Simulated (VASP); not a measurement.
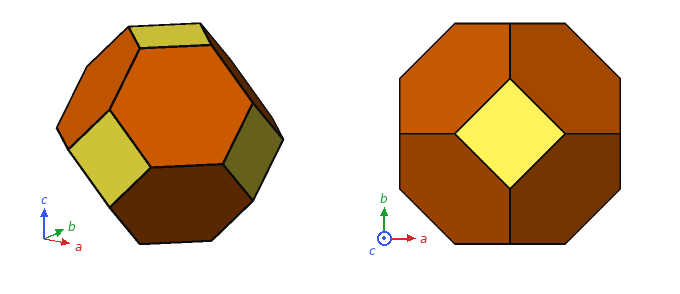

Two views of one computed crystal shape (BFDH rule; symmetry-equivalent faces share a colour; the right view looks down the c axis). A face and its opposite count as equivalent. Forms under 0.4 % of the area are left out.

> Which crystal system and Laue class does the shape show?

Cubic, Laue class m-3m. A BFDH shape is always centrosymmetric and shows few forms, so it can't tell the point group within that class, and the other Laue class of the same system could look alike. It was computed for DySb in Fm-3m, with forms {111} and {200}.

Source: an entry of the Crystallography Open Database, as set up for an electronic-structure calculation.

Time and hardware: the PBE single point behind this (2 atoms in its input) took 2.7 min (wall time) on one MPI rank of Intel Xeon Platinum 8488C (Sapphire Rapids). The host was shared, so the time is rough.
